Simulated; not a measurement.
Take the following structure.

Space group F-43m (No. 216). a = 4.223 Å, b = 4.223 Å, c = 4.223 Å, α = 90.00°, β = 90.00°, γ = 90.00°
| atom | site | symmetry | x | y | z |
| --- | --- | --- | --- | --- | --- |
| Fe | 4a | -43m | 0.0000 | 0.0000 | 0.0000 |
| N | 4c | -43m | 0.2500 | 0.7500 | 0.7500 |

> Give a crystallographic description of this input.

The stoichiometry is FeN. The lattice is face-centred cubic and the space group F-43m (No. 216). In terms of structure types, this is zinc blende (sphalerite type). Content of the cell: 4 Fe, 4 N (Z = 4). Each Fe has four N in a tetrahedral arrangement at 1.83 Å. The N atoms are each bonded to four Fe in a tetrahedral arrangement at 1.83 Å. The bonds build a three-dimensional framework.

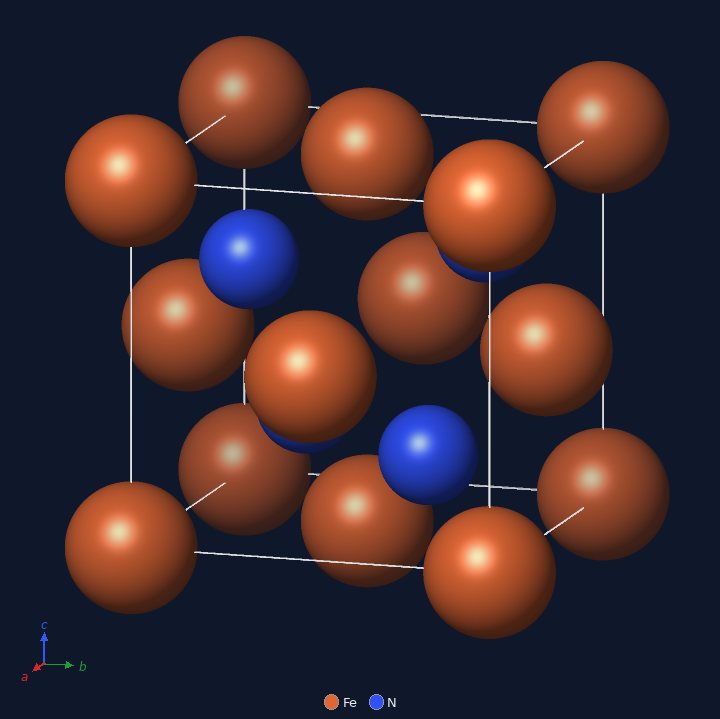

Drawn in the spheres-only manner and seen slightly off an axis. Thin lines show the conventional unit cell, with boundary atoms drawn in all their periodic places.

The cell started as a structure as deposited in the Crystallography Open Database. It is drawn as it came out of a relaxation with the program, DFT PBE, scalar-relativistic, plane waves, PAW.

Timing: a run of the PBE cell relaxation behind this (2 atoms in its input) took 28 s of wall time on one thread of Arm Neoverse V1. Command: `dft run input.yaml --threads 1 --pin off --max-ram 2560MiB --backend cpu --events-out ev --progress --plain --runs-dir out`. The host was shared with other jobs. The program was a development build.
